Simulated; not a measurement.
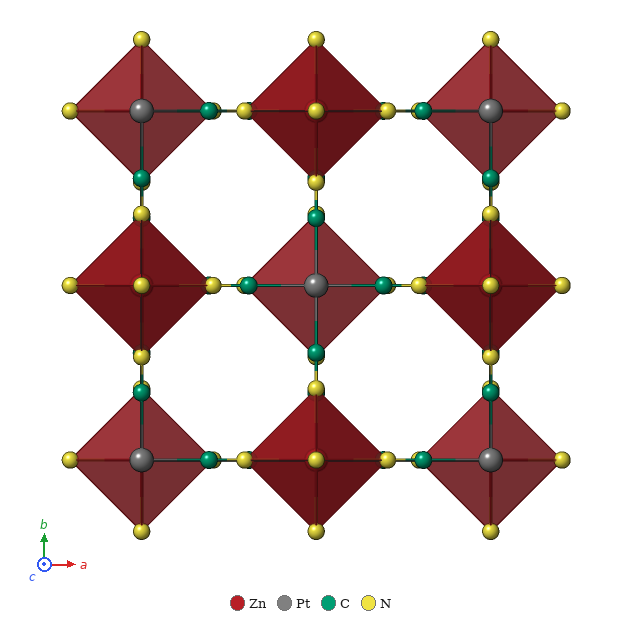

Shown here is a polyhedral view of the crystal, taken along the c axis. The box is the conventional unit cell; atoms on or close to its faces, edges and corners are drawn wherever they repeat. Some neighbours outside the box are added.

Unit-cell dimensions: a = 10.522 Å, b = 10.522 Å, c = 10.522 Å, α = 90.00°, β = 90.00°, γ = 90.00°.

Sticks mark C–N up to 1.71 Å, C–Pt up to 2.56 Å, N–Zn up to 2.51 Å (cut-off distances).

The composition is ZnPtC$_{6}$N$_{6}$.

Which of the Bravais lattices applies?

Answer. Face-centred cubic.

How many neighbours does C have, and of what kind?

Answer. Each C has one N and one Pt in a nearly linear arrangement (about 1.1 Å to N, 2.0 Å to Pt).

To which atoms is each N bonded?

Answer. One Zn and one C in a nearly linear arrangement (about 2.1 Å to Zn, 1.1 Å to C).

Is the bonded network molecular, chain-like, layered or three-dimensional?

Answer. The bonds build a three-dimensional framework.

What are the polyhedra, and do they share corners, edges or faces?

Answer. The polyhedra are ZnN6 octahedra; they share no atoms with one another.

Source of the structure: a measured structure from the Crystallography Open Database. Earlier steps of the study may have refined or changed the cell and positions. The program was used for an electronic-structure calculation on it.

At this level of theory the cell isn't at rest (compressed, at 13 GPa and force components up to 11.6 eV/Å), so its distances can differ from those at equilibrium, the more so the softer the solid.

The run behind this (14 atoms in its input) took 1.4 s of wall time on 2 threads of AMD EPYC 9R45 (Zen 5), with a peak memory of 0.64 GiB. The command was `dft run input.yaml --threads 2 --pin off --max-ram 5120MiB --backend cpu --events-out ev --progress --plain --runs-dir out`. The host was shared with other jobs. The program was a development build.
